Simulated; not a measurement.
The coordinates of a crystal:

```
Co Si
1.0
     5.13257    0.00000    0.00000
     0.00000    5.13257    0.00000
     0.00000    0.00000    5.13257
Co Si
4 8
Direct
  0.00000 0.00000 0.00000
  0.00000 0.50000 0.50000
  0.50000 0.00000 0.50000
  0.50000 0.50000 0.00000
  0.25000 0.75000 0.75000
  0.25000 0.25000 0.75000
  0.25000 0.25000 0.25000
  0.25000 0.75000 0.25000
  0.75000 0.75000 0.25000
  0.75000 0.25000 0.25000
  0.75000 0.25000 0.75000
  0.75000 0.75000 0.75000
```

**Characterise the structure given above.**

The solid is CoSi2. The structure has Fm-3m (No. 225) symmetry and a face-centred cubic lattice. Its structure type: fluorite (CaF₂ type). The cell holds 12 atoms (4 Co, 8 Si), Z = 4. Counting contacts within bonding distance, the coordination numbers are Co 8 and Si 10.

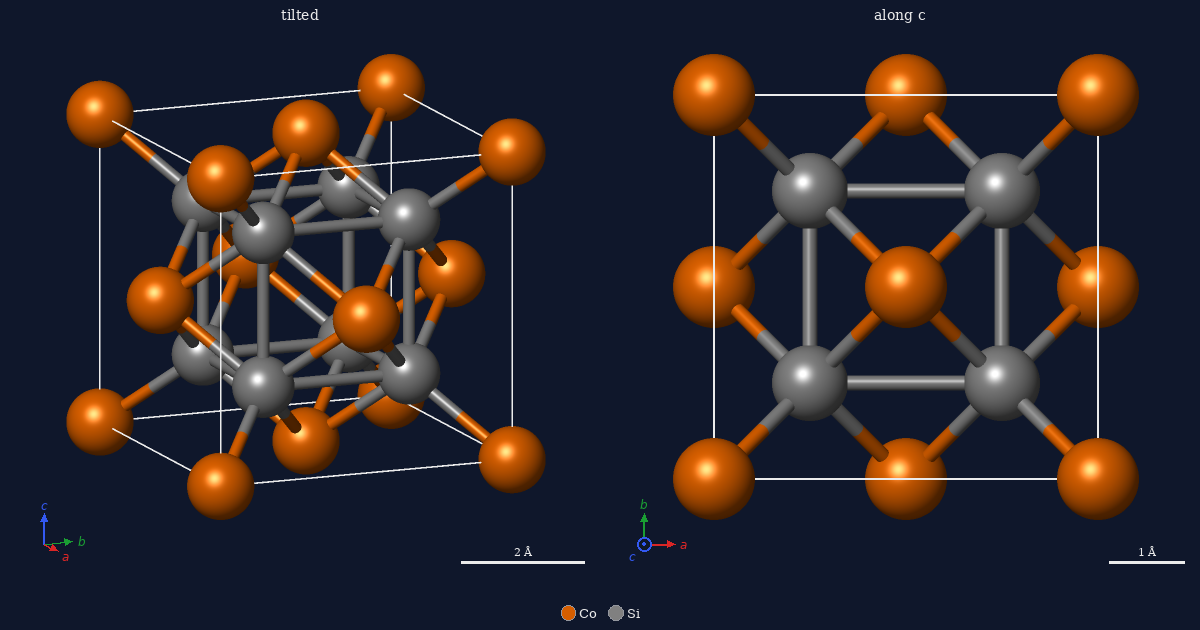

Ball-and-stick model, viewed slightly off an axis and along the c axis. One conventional unit cell is framed, with atoms on its boundary repeated. Colours: cobalt orange, silicon grey.

The initial geometry was a structure as deposited in the Crystallography Open Database. The cell was then strained or its atoms displaced on purpose. It went into a calculation with the program.

At this level of theory the cell isn't at rest (compressed, at 31 GPa), so its distances can differ from those at equilibrium, the more so the softer the solid.

Timing: the run behind this (3 atoms in its input) took 3.6 s of wall time on 2 threads of Arm Neoverse V1, with a peak memory of 0.33 GiB. Launch command: `dft run input.yaml --threads 2 --pin off --max-ram 6144MiB --backend cpu --events-out ev --progress --plain --runs-dir out`. The host was shared with other jobs. The program was a development build.
